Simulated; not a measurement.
ZnS

The calculation's input:

```
crystal:
  lattice:
    - [1.9036300238, 1.0990613067, 9.3541347981]
    - [-1.9036300238, 1.0990613067, 9.3541347981]
    - [0.0, -2.1981226134, 9.3541347981]
  atoms:
    - { symbol: Zn, position: [0.9999789175, 0.9999789175, 0.9999789175] }
    - { symbol: Zn, position: [0.2222813884, 0.2222813884, 0.2222813884] }
    - { symbol: Zn, position: [0.4445836769, 0.4445836769, 0.4445836769] }
    - { symbol: S, position: [0.0832619666, 0.0832619666, 0.0832619666] }
    - { symbol: S, position: [0.5278285134, 0.5278285134, 0.5278285134] }
    - { symbol: S, position: [0.3053915373, 0.3053915373, 0.3053915373] }
basis:
  ecutwfc: 500
kpoints:
  mp_grid: { grid: [12, 12, 12] }
hamiltonian:
  xc: r2scan
scf:
  occupations: { method: gaussian, width: 0.05 }
output:
  forces: true
  stress: true
  eigenvalues: true
  write_density: true
  write_potential: true
  elf: true
  volumetric_format: npy
```

Command:

```sh
dft run input.yaml --threads 1 --pin off --max-ram 2560MiB --backend cpu --events-out ev --progress --plain --runs-dir out
```

Below, planes, directions and counts refer to the conventional cell (a = 3.81 Å, b = 3.81 Å, c = 28.06 Å, α = 90.00°, β = 90.00°, γ = 120.00°).

Space group R3m; a cell that goes back to a database of computed crystals (as listed there, or changed since), not necessarily the ambient phase.

Computed with an electronic-structure code, DFT r2SCAN, scalar-relativistic, plane waves, PAW.

Predict the valence pseudo-density and electron localisation function between the atoms.

Zn–S (2.34 Å): ρ is about 0.51 e/Å³ halfway; the ELF peaks at about 0.90 in the valence shell of S, 0.9 Å from its nucleus, and is about 0.60 at the midpoint.

Does the calculation give a band gap?

It is gapped, with a Kohn–Sham gap of 2.8 eV on the k-point mesh (the band edges may lie off the mesh, which would make the gap smaller).

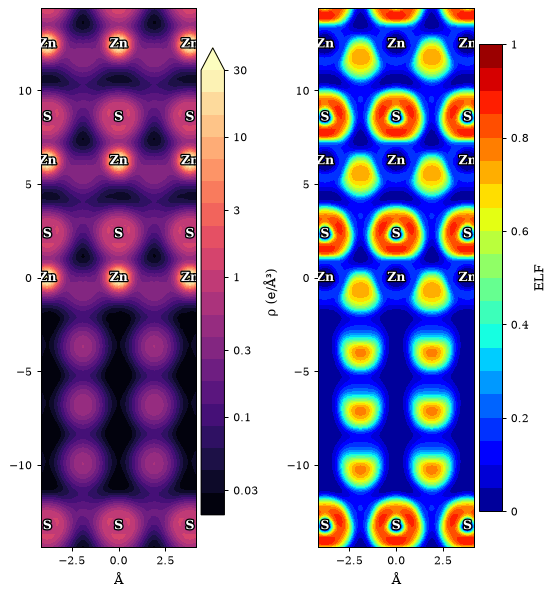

Computed valence pseudo-density and electron localisation function on the (100) plane of the conventional cell, in this order. 

In a PAW calculation such maps are meaningful between the atoms, not at the nuclei.

Run time: the r2SCAN single point behind this (6 atoms in its input) took 4 min (wall time) on one thread of Arm Neoverse V1, with a peak memory of 1 GiB. The host was shared, and the program was a development build.
